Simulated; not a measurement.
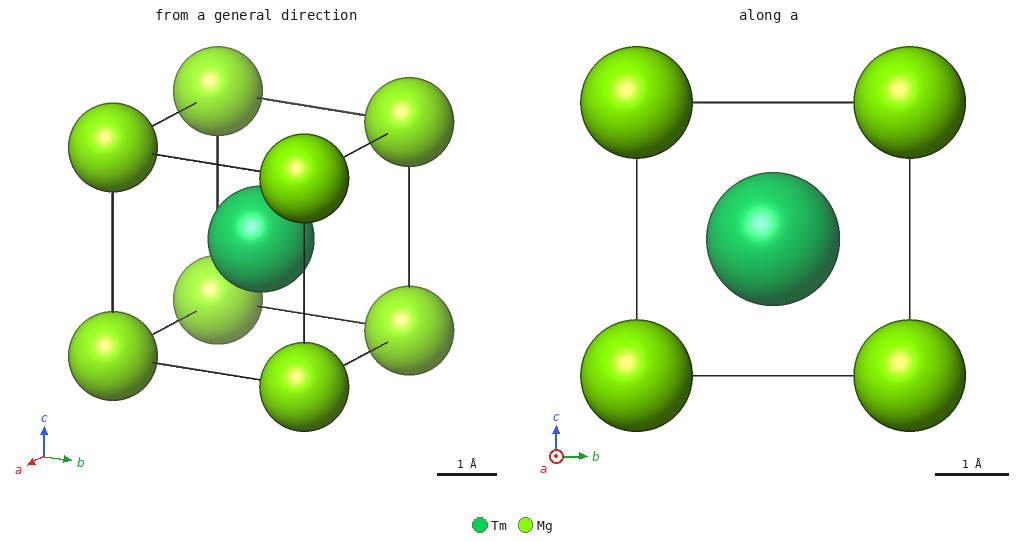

Shown here is a spheres-only view of the crystal, taken from a general direction and along the a axis. The wireframe shows the conventional unit cell.

Edges and angles: a = 3.74 Å, b = 3.74 Å, c = 3.74 Å, α = 90.00°, β = 90.00°, γ = 90.00°.

### What is the formula unit?

TmMg. The cell holds 1 Tm, 1 Mg, counting shared atoms by their share.

### Which of the 230 space groups is it?

Pm-3m (No. 221), with Tm on 1b and Mg on 1a.

### Structure type?

Caesium chloride (CsCl, B2) type.

Origin of the cell: a structure as deposited in the Crystallography Open Database. Earlier steps of the study may have refined or changed the cell and positions. It went into a calculation with the program.

Cost: the run behind this (2 atoms in its input) took 2.8 min (wall time) on one thread (processor not recorded). The program was a development build.
